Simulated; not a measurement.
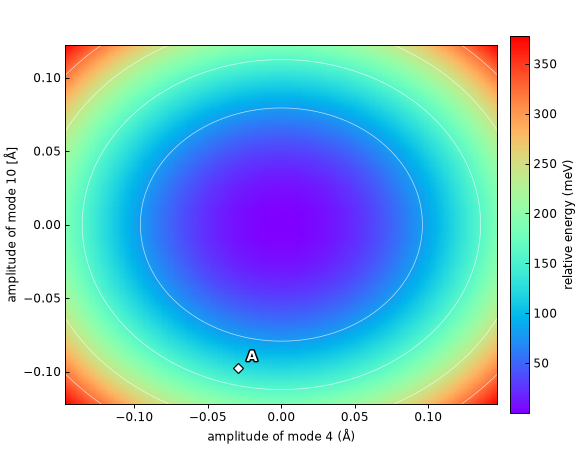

Ti3InC (Pm-3m, No. 221; 5 atoms in the cell). The energy is mapped over two normal modes frozen in (zone-centre modes of the 5-atom cell of this scan). The first coordinate is: amplitude of mode 4 (169 cm⁻¹), largest displacement; the second: amplitude of mode 10 (269 cm⁻¹), largest displacement. Nothing is relaxed (the cell and all other modes fixed). Grid: 11 × 11 points; 36 points were computed and 85 follow by symmetry. Points are written as (first, second). Energies are in meV per cell, from the lowest grid point. Method: DFT PBEsol, scalar-relativistic, plane waves, PAW. Settings: cutoff 520 eV, k-mesh 10×10×10, gaussian smearing 0.15 eV, no spin polarisation.

Drawn: a smooth colour map with a few white contour lines, the point A. Between grid points the surface is interpolated.

> Which way does the force act at A, and how strong is it?

A, at (−0.029 Å, −0.098 Å), is not a stationary point. The computed force is 510 meV for each Å towards larger values of the first coordinate and 2500 meV for each Å towards larger values of the second coordinate.

Timing: the run behind this (5 atoms in its input) took 10 min on 4 threads of Intel Xeon at 2.7 GHz. Launch command: `dft run input.yaml --threads 4 --pin off --max-ram 8192MiB --backend cpu --events-out ev --progress --plain --runs-dir out`. The host was shared, and the program was a development build.
